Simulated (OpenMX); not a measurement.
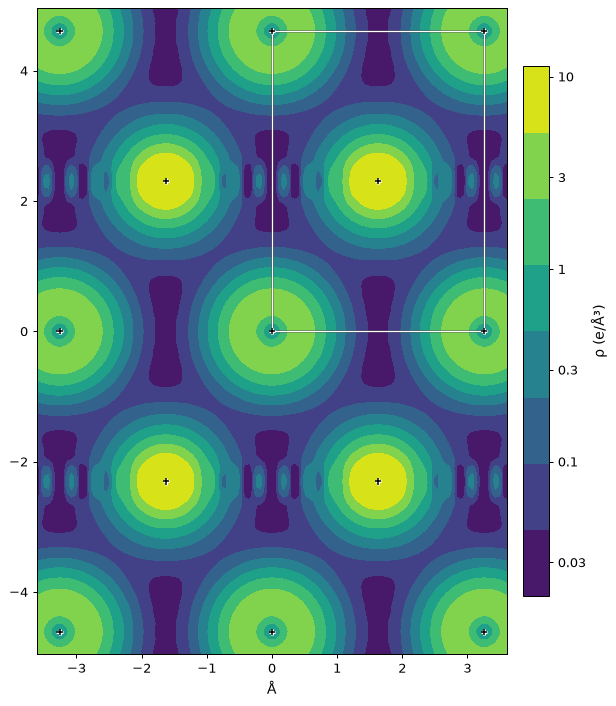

The valence electron density on a plane through atoms (crosses mark nuclei in the plane).

Theory: Kohn-Sham DFT of a periodic cell, PBE with D4, OpenMX 2013 PBE set (OpenMX).

Candidates:
A. KF, a = 3.26 Å, b = 3.26 Å, c = 3.26 Å, α = 90.00°, β = 90.00°, γ = 90.00°. Space group Pm-3m; a cell that goes back to a database of computed crystals (as listed there, or changed since), not necessarily the ambient phase.
B. C, a = 4.37 Å, b = 2.52 Å, c = 2.52 Å, α = 90.00°, β = 125.26°, γ = 90.00°. Space group P-1; changed on purpose from its base cell (atoms moved at random by about 0.02 A); not relaxed (largest force 1.2 eV/Å).

Q: Which system is this?

A: Candidate A: KF on the (101) plane of the conventional cell, which holds K and F. K–F (2.82 Å): ρ at the midpoint is about 0.09 e/Å³.

Time and hardware: of two timed runs behind this (inputs of 2 atoms), the shorter took 43 s of wall time and the longer 18 min, on one thread of Arm Neoverse V1. The hosts were shared, so the times are rough.
